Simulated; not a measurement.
**Run report: Si8NO15 (charge −1), field-gradient calculation (part 2 of 2)**

The same run, continued: Si8NO15 (defect cell, 24 atoms in the cell, total charge −1); DFT, PBE, plane waves, PAW, no spin polarisation; cutoff 420 eV, 4×2×3 k-mesh, Fermi–Dirac smearing of 0.01 eV. The structure derives from an entry of the Crystallography Open Database.

Geometry of the input (Å; fractional positions):
```
-5.1085  3.9790  2.4783
10.2170  -7.9579  4.9565
5.1085  3.9790  -2.4783
Si 0.8566  0.3009  0.4584
Si 0.8566  0.8009  0.4584
Si 0.1434  0.1991  0.5416
Si 0.1434  0.6991  0.5416
Si 0.8566  0.4491  0.7548
Si 0.8566  0.9491  0.7548
Si 0.1434  0.0509  0.2452
Si 0.1434  0.5509  0.2452
O  0.8754  0.3821  0.2699
O  0.8754  0.8821  0.2699
O  0.4942  0.3027  0.7301
O  0.4942  0.8027  0.7301
O  0.8754  0.0527  0.6113
O  0.8754  0.5527  0.6113
O  0.4942  0.1321  0.3887
O  0.4942  0.6321  0.3887
N  0.9661  0.3958  0.6745
O  0.9661  0.8958  0.6745
O  0.1170  0.1458  0.3255
O  0.1170  0.6458  0.3255
O  0.0943  0.2972  0.5000
O  0.0943  0.7972  0.5000
O  0.0943  0.0472  0.0000
O  0.0943  0.5472  -0.0000
```

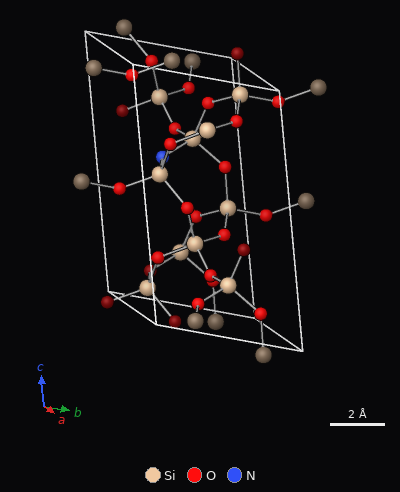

Figure 1. The structure (ball-and-stick view of the reduced cell, seen slightly off an axis; neighbours outside the cell are drawn fainter).

**Output, continued**
```
--- PAW observables at the nuclei: V_zz in 10²¹ V/m², potentials from the cell's mean, atoms counted from 1 ---
  atom   1  Si V_zz =    -4.146705   η = 0.0250   by run symmetry: allowed
            electrostatic potential = -1354.221417 V   contact ρ = 12802.682415 e/Å³
  atom   2  Si V_zz =    +0.751204   η = 0.4826   by run symmetry: allowed
            electrostatic potential = -1351.710739 V   contact ρ = 12801.656236 e/Å³
  atom   3  Si V_zz =    +0.940228   η = 0.8776   by run symmetry: allowed
            electrostatic potential = -1352.363582 V   contact ρ = 12801.731847 e/Å³
  atom   4  Si V_zz =    +0.904458   η = 0.0789   by run symmetry: allowed
            electrostatic potential = -1352.010427 V   contact ρ = 12801.663065 e/Å³
  atom   5  Si V_zz =    -4.136555   η = 0.0762   by run symmetry: allowed
            electrostatic potential = -1354.210393 V   contact ρ = 12802.654485 e/Å³
  atom   6  Si V_zz =    +0.719769   η = 0.6401   by run symmetry: allowed
            electrostatic potential = -1351.719993 V   contact ρ = 12801.698869 e/Å³
  atom   7  Si V_zz =    +0.809426   η = 0.2988   by run symmetry: allowed
            electrostatic potential = -1351.994176 V   contact ρ = 12801.727196 e/Å³
  atom   8  Si V_zz =    +0.995240   η = 0.7058   by run symmetry: allowed
            electrostatic potential = -1352.377207 V   contact ρ = 12801.667201 e/Å³
  atom   9  O  V_zz =    +9.060305   η = 0.3352   by run symmetry: allowed   C_q = -5.6040 MHz
            electrostatic potential = -617.241416 V   contact ρ = 2154.048605 e/Å³
  atom  10  O  V_zz =    +8.762924   η = 0.3037   by run symmetry: allowed   C_q = -5.4201 MHz
            electrostatic potential = -616.062563 V   contact ρ = 2154.113359 e/Å³
  atom  11  O  V_zz =    +8.709468   η = 0.4138   by run symmetry: allowed   C_q = -5.3870 MHz
            electrostatic potential = -617.178339 V   contact ρ = 2154.224212 e/Å³
  atom  12  O  V_zz =    +8.710605   η = 0.3549   by run symmetry: allowed   C_q = -5.3877 MHz
            electrostatic potential = -616.146890 V   contact ρ = 2154.216686 e/Å³
  atom  13  O  V_zz =    +8.657920   η = 0.3278   by run symmetry: allowed   C_q = -5.3551 MHz
            electrostatic potential = -616.216501 V   contact ρ = 2154.146647 e/Å³
  atom  14  O  V_zz =    +9.110951   η = 0.3059   by run symmetry: allowed   C_q = -5.6353 MHz
            electrostatic potential = -617.070121 V   contact ρ = 2154.083604 e/Å³
  atom  15  O  V_zz =    +8.601628   η = 0.3981   by run symmetry: allowed   C_q = -5.3203 MHz
            electrostatic potential = -616.965436 V   contact ρ = 2154.278024 e/Å³
  atom  16  O  V_zz =    +8.774021   η = 0.3685   by run symmetry: allowed   C_q = -5.4269 MHz
            electrostatic potential = -616.345448 V   contact ρ = 2154.224696 e/Å³
  atom  17  N  V_zz =    +2.637773   η = 0.2389   by run symmetry: allowed   C_q = +1.3037 MHz
            electrostatic potential = -512.551536 V   contact ρ = 1412.435977 e/Å³
  atom  18  O  V_zz =    +8.948395   η = 0.2830   by run symmetry: allowed   C_q = -5.5348 MHz
            electrostatic potential = -615.978408 V   contact ρ = 2153.937534 e/Å³
  atom  19  O  V_zz =    +8.825156   η = 0.2907   by run symmetry: allowed   C_q = -5.4585 MHz
            electrostatic potential = -616.386637 V   contact ρ = 2153.998377 e/Å³
  atom  20  O  V_zz =    +8.870407   η = 0.2115   by run symmetry: allowed   C_q = -5.4865 MHz
            electrostatic potential = -616.395339 V   contact ρ = 2153.920170 e/Å³
  atom  21  O  V_zz =    +8.919172   η = 0.3019   by run symmetry: allowed   C_q = -5.5167 MHz
            electrostatic potential = -617.130350 V   contact ρ = 2153.851643 e/Å³
  atom  22  O  V_zz =    +9.557013   η = 0.1231   by run symmetry: allowed   C_q = -5.9112 MHz
            electrostatic potential = -616.040120 V   contact ρ = 2153.443378 e/Å³
  atom  23  O  V_zz =    +9.363015   η = 0.1759   by run symmetry: allowed   C_q = -5.7912 MHz
            electrostatic potential = -616.055307 V   contact ρ = 2153.613771 e/Å³
  atom  24  O  V_zz =    +9.116276   η = 0.2479   by run symmetry: allowed   C_q = -5.6386 MHz
            electrostatic potential = -617.111988 V   contact ρ = 2153.686342 e/Å³
--- Band table (eV; the first three rows and the last of 14) ---
  k-point 0: bands = ["-19.6855", "-18.9988", "-18.7178", "-18.5946", "-18.3369", "-18.2467", "-17.8524", "-17.7735", "-17.6867", "-17.6329", "-17.6205", "-17.1526", "-17.1042", "-16.9341", "-16.7820", "-10.4441", "-8.3983", "-8.3487", "-7.8699", "-7.6852", "-6.9177", "-6.3279", "-6.1949", "-5.7747", "-5.6719", "-5.4494", "-5.3094", "-5.2174", "-4.8352", "-4.6711", "-4.4320", "-3.8539", "-3.5443", "-3.0995", "-3.0528", "-2.8350", "-2.7896", "-2.7009", "-2.5131", "-2.3906", "-2.3599", "-2.1692", "-2.1376", "-2.0303", "-1.8760", "-1.7543", "-1.6834", "-1.5923", "-1.5419", "-1.4441", "-1.3359", "-1.2565", "-1.1727", "-1.0524", "-0.9588", "-0.7370", "-0.6560", "-0.5561", "-0.4730", "-0.4505", "-0.2287", "0.1913", "2.7862", "3.0067", "5.5867", "7.9357", "8.0930", "8.6695", "8.8140", "9.0361", "9.0759", "9.1902", "9.3019", "9.3922", "9.4503", "9.5408", "9.5465", "9.6954", "9.8455", "10.2269", "10.3097", "10.5343", "10.7075", "10.8937", "11.0570", "11.1028", "11.1281", "11.3068"]
  k-point 1: bands = ["-19.5949", "-19.1010", "-18.8296", "-18.5876", "-18.3810", "-18.0799", "-17.8710", "-17.7674", "-17.7042", "-17.6331", "-17.6214", "-17.1710", "-17.0314", "-16.9166", "-16.8145", "-10.4152", "-8.8437", "-8.2706", "-7.8537", "-7.3541", "-6.8972", "-6.3335", "-6.0559", "-5.8342", "-5.5750", "-5.4683", "-5.3779", "-5.1241", "-4.8666", "-4.7259", "-4.5159", "-3.8375", "-3.5459", "-3.1011", "-2.9976", "-2.8820", "-2.7471", "-2.6876", "-2.5571", "-2.5351", "-2.3253", "-2.2775", "-2.0605", "-1.9888", "-1.9372", "-1.8295", "-1.6931", "-1.6441", "-1.5610", "-1.5232", "-1.3667", "-1.1702", "-1.0910", "-1.0189", "-0.8328", "-0.7206", "-0.6723", "-0.6214", "-0.5076", "-0.3893", "-0.2405", "0.2019", "2.7843", "3.0048", "6.2159", "7.5787", "8.0299", "8.5123", "8.6626", "8.8322", "8.9058", "9.0282", "9.1988", "9.3509", "9.5216", "9.6191", "9.7190", "9.8342", "9.9890", "10.1612", "10.3875", "10.5341", "10.5950", "10.6675", "10.8048", "11.1211", "11.3254", "11.4792"]
  k-point 2: bands = ["-19.6678", "-19.0859", "-18.7114", "-18.4617", "-18.3347", "-18.3094", "-17.8508", "-17.7723", "-17.7012", "-17.6415", "-17.6007", "-17.1506", "-17.1072", "-16.9433", "-16.7828", "-10.4424", "-8.4266", "-8.3503", "-7.8302", "-7.4688", "-7.1242", "-6.6382", "-5.8824", "-5.7373", "-5.6443", "-5.4563", "-5.3259", "-5.3039", "-4.9180", "-4.6415", "-4.4046", "-3.8614", "-3.5107", "-3.0733", "-3.0546", "-2.8776", "-2.7093", "-2.6091", "-2.5879", "-2.4593", "-2.3262", "-2.1711", "-2.0819", "-1.9315", "-1.9287", "-1.8161", "-1.6963", "-1.5732", "-1.5443", "-1.4494", "-1.3563", "-1.2823", "-1.1419", "-0.9672", "-0.9440", "-0.8686", "-0.6641", "-0.5752", "-0.4513", "-0.4188", "-0.2625", "0.1684", "2.7849", "3.0001", "6.0711", "6.7357", "8.6731", "8.7520", "8.8405", "8.9944", "9.0808", "9.2022", "9.2676", "9.3631", "9.4485", "9.5620", "9.6883", "9.8662", "9.9673", "10.2262", "10.3409", "10.4251", "10.6582", "10.7813", "10.9121", "11.1410", "11.2497", "11.3177"]
  k-point 13: bands = ["-19.4519", "-19.2053", "-18.8648", "-18.7254", "-18.4355", "-17.9173", "-17.8507", "-17.7749", "-17.6956", "-17.6625", "-17.5918", "-17.1321", "-17.0489", "-16.9363", "-16.7929", "-10.3777", "-9.1424", "-8.4078", "-7.4896", "-7.1183", "-6.8140", "-6.5205", "-6.0860", "-5.8665", "-5.7340", "-5.4651", "-5.3423", "-4.9944", "-4.8029", "-4.7208", "-4.5806", "-3.8022", "-3.6150", "-3.1202", "-3.0760", "-2.8335", "-2.6926", "-2.6341", "-2.5545", "-2.5013", "-2.4148", "-2.2250", "-2.0992", "-2.0112", "-1.9565", "-1.8431", "-1.7377", "-1.6458", "-1.5895", "-1.4343", "-1.3997", "-1.2190", "-1.0873", "-0.9726", "-0.8994", "-0.7761", "-0.7011", "-0.5523", "-0.5094", "-0.3634", "-0.2868", "0.2474", "2.8045", "3.0041", "6.9053", "7.6454", "7.7827", "8.1926", "8.4803", "8.6714", "8.8885", "9.0346", "9.2566", "9.3785", "9.4348", "9.5743", "9.7716", "9.9316", "10.1388", "10.3796", "10.4036", "10.6509", "10.8181", "10.8303", "10.9605", "11.0849", "11.2482", "11.5099"]
--- Löwdin populations: 24 sites ---
  site symbol       q [e]
     0     Si      2.3571
     1     Si      2.2094
     2     Si      2.2231
     3     Si      2.2128
     4     Si      2.3534
     5     Si      2.2129
     6     Si      2.2191
     7     Si      2.2165
     8      O      6.8153
     9      O      6.8020
    10      O      6.8104
    11      O      6.7963
    12      O      6.8022
    13      O      6.8134
    14      O      6.8118
    15      O      6.7933
    16      N      6.1281
    17      O      6.8025
    18      O      6.8034
    19      O      6.8086
    20      O      6.7952
    21      O      6.7944
    22      O      6.7883
    23      O      6.8014
  spilling = 0.014292 (of n_electrons = 128.000000)
```

**File populations.tsv**
```
# site	symbol	l	j	q
# orbitals = lowdin
# n_electrons = 128.000000
# spilling = 0.014292
0	Si	0_3S	-	0.719066
0	Si	1_3P	-	1.638043
1	Si	0_3S	-	0.695853
1	Si	1_3P	-	1.513549
2	Si	0_3S	-	0.697998
2	Si	1_3P	-	1.525118
3	Si	0_3S	-	0.695899
3	Si	1_3P	-	1.516888
4	Si	0_3S	-	0.718312
4	Si	1_3P	-	1.635056
5	Si	0_3S	-	0.696698
5	Si	1_3P	-	1.516165
6	Si	0_3S	-	0.697830
6	Si	1_3P	-	1.521280
7	Si	0_3S	-	0.695985
7	Si	1_3P	-	1.520500
8	O	0_2S	-	1.617207
8	O	1_2P	-	5.198117
9	O	0_2S	-	1.615632
9	O	1_2P	-	5.186326
10	O	0_2S	-	1.619396
10	O	1_2P	-	5.190955
11	O	0_2S	-	1.616770
11	O	1_2P	-	5.179506
12	O	0_2S	-	1.616309
12	O	1_2P	-	5.185899
13	O	0_2S	-	1.617369
13	O	1_2P	-	5.195982
14	O	0_2S	-	1.620403
14	O	1_2P	-	5.191377
15	O	0_2S	-	1.616516
15	O	1_2P	-	5.176757
16	N	0_2S	-	1.410909
16	N	1_2P	-	4.717187
17	O	0_2S	-	1.613190
17	O	1_2P	-	5.189320
18	O	0_2S	-	1.614343
18	O	1_2P	-	5.189052
19	O	0_2S	-	1.613587
19	O	1_2P	-	5.194997
20	O	0_2S	-	1.603762
20	O	1_2P	-	5.191477
21	O	0_2S	-	1.595896
21	O	1_2P	-	5.198469
22	O	0_2S	-	1.598294
22	O	1_2P	-	5.189982
23	O	0_2S	-	1.601392
23	O	1_2P	-	5.199980
```

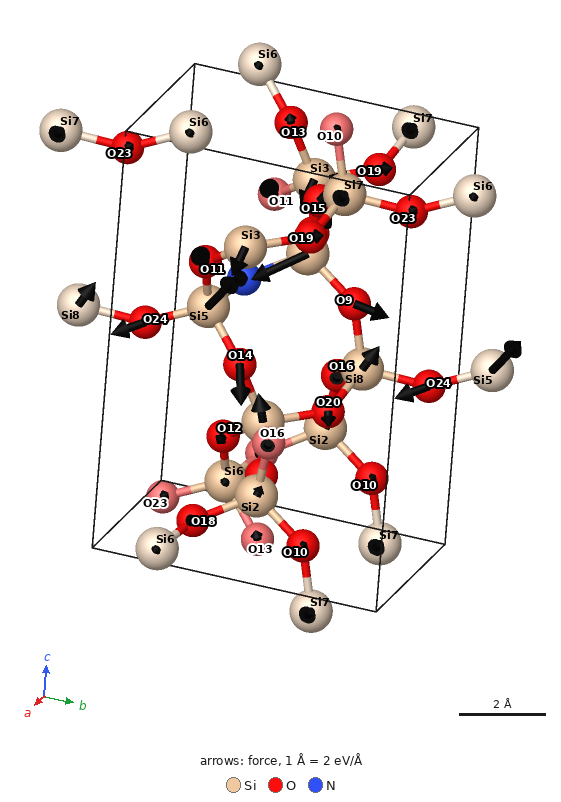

Figure 2. Forces on the atoms as black arrows (ball-and-stick view of the reduced cell, seen slightly off an axis; neighbours outside the cell are drawn fainter; atoms are numbered from 1 in the order of the input). The largest act on Si1 (2.96 eV/Å); Si5 (2.90 eV/Å); O14 (2.17 eV/Å); O15 (2.11 eV/Å), among others. The geometry is not a stationary point of this energy.

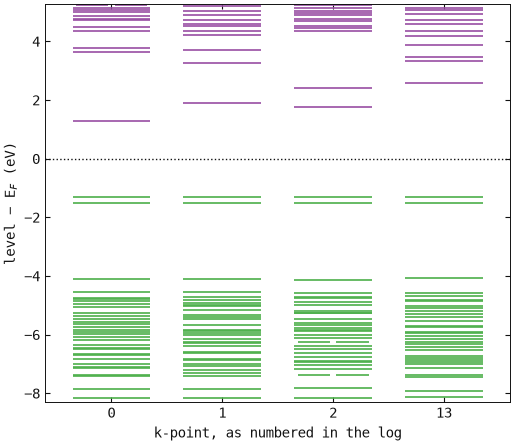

Figure 3. Kohn–Sham levels near the Fermi level (dotted) at the few k-points that the log prints; levels within 0.02 eV of each other stand side by side. Among these points the highest filled and lowest empty levels are 2.58 eV apart, which is the gap on the mesh.

**Summary**

- outcome: converged
- electrons treated: 128
- free energy: −14003.6705 eV
- Fermi energy: 4.311 eV
- gap on the k-point mesh: 2.58 eV
- pressure: 3.79 GPa
- field gradient V_zz (10²¹ V/m²): Si −4.15, Si 0.75, Si 0.94, Si 0.90, Si −4.14, Si 0.72, Si 0.81, Si 1.00 (the first 8 of 24 sites)
- largest force (length of the vector): 2.957 eV/Å
- wall time: 3.8 min
- peak memory: 1.2 GiB

**Notes**

Settings noted for this run: scf.algorithm = "direct_min".

Hardware used: one thread of Arm Neoverse V2. The host was shared with other jobs. The program was a development build.
